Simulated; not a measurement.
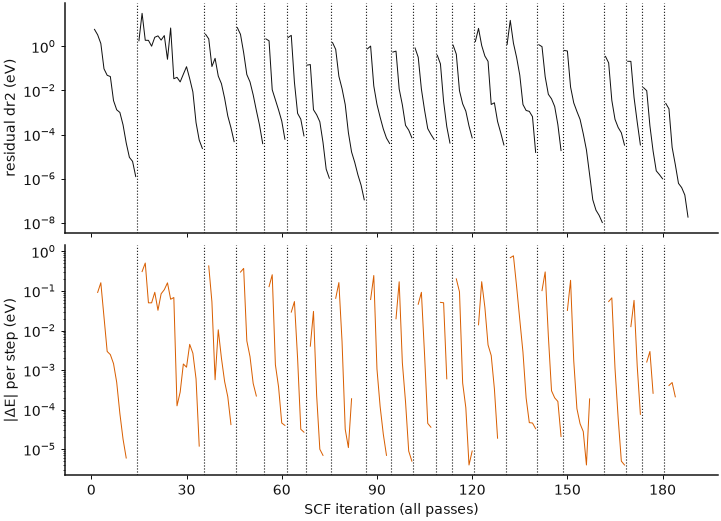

Figure. SCF iterations of a calculation: density residual dr2, step-to-step change of the Harris–Foulkes energy. The run: C (slab, 16 atoms in the cell), by DFT PBEsol, scalar-relativistic, plane waves, PAW; cutoff 420 eV, 15×5×1 k-mesh, Gaussian smearing of 0.05 eV. Each stretch between dotted lines is the SCF of one geometry step of a relaxation. Energy differences below 3 × 10⁻⁶ eV aren't drawn. The starting density is a sum of atomic densities corrected by a trained network.

The run converged; it took 188 iterations in all. There are 21 passes, of 5 to 21 iterations. In pass 2 (steps counted along the axis), the residual falls unevenly and jumps up by a factor of two or more 5 times on the way down, most sharply at step 25 (by a factor of about 25). The relaxation met its thresholds. The residual starts near 6 and ends near 2 × 10⁻⁸ eV.

Time and hardware: the PBEsol relaxation behind this (16 atoms in its input) took 20 min of wall time on 2 threads of Arm Neoverse V1, with a peak memory of 1 GiB. The host was shared, so the time is rough. The program was a development build.
